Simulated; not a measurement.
Read the following structure.

```
CELL_PARAMETERS angstrom
3.83324 0.00000 0.00000
-1.91662 3.31968 0.00000
0.00000 0.00000 6.31716
ATOMIC_POSITIONS crystal
P 0.66667 0.33333 0.87447
P 0.33333 0.66667 0.37447
Ga 0.66667 0.33333 0.50053
Ga 0.33333 0.66667 0.00053
```

### Say what kind of structure these coordinates give.

It has the composition GaP. Space group P6_3mc (No. 186), lattice primitive hexagonal. Among the common structure types it is wurtzite. Content of the cell: 2 Ga, 2 P (Z = 2). Each P atom is coordinated by four Ga in a tetrahedral arrangement at 2.35 to 2.36 Å. Ga is coordinated by four P in a tetrahedral arrangement at 2.35 to 2.36 Å. The bonds build a three-dimensional framework.

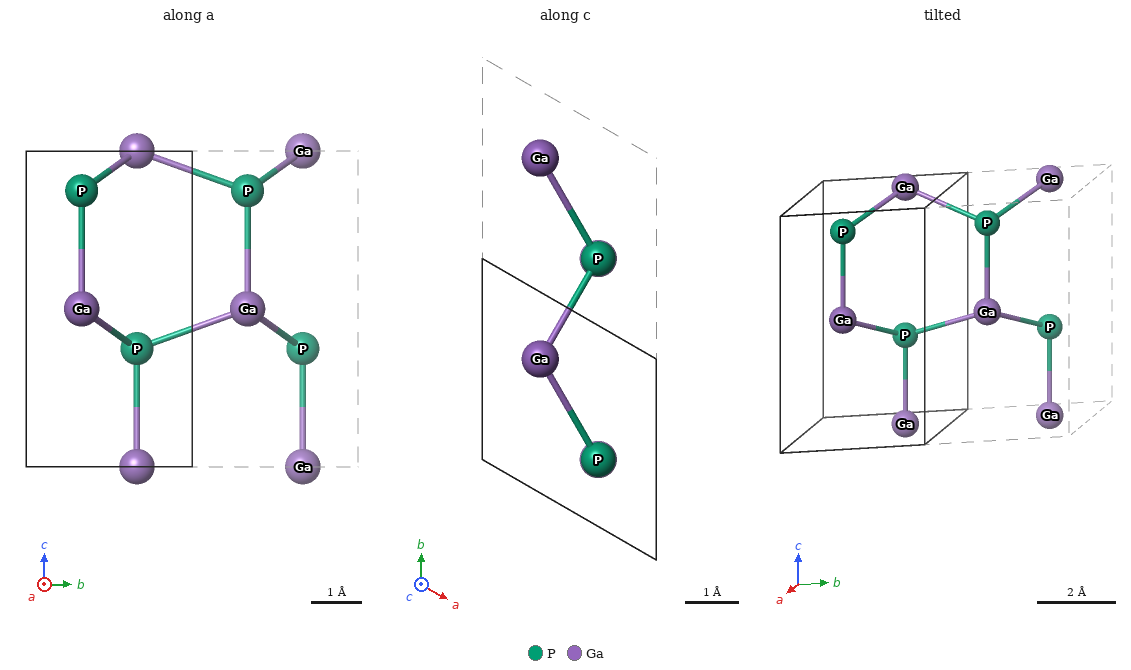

View along the a axis, along the c axis and slightly off an axis, drawn as a ball-and-stick model. One conventional unit cell is drawn solid; the view covers 1×2×1 cells. Colours: gallium purple, phosphorus teal.

The model was built from a structure listed in the Materials Project, with elements exchanged, so it need not be a known form of the compound. Earlier steps of the study may have refined or changed the cell and positions. The program was used for an electronic-structure calculation on it.

Timing: the run behind this (4 atoms in its input, 3 SCF iterations) took 18 s (wall time) on one thread of virtual AMD Turin (Zen 5), with a peak memory of 0.4 GiB. Command: `dft run input.yaml --threads 1 --pin off --max-ram 2560MiB --backend cpu --events-out ev --progress --plain --runs-dir out`. The host was shared, and the program was a development build.
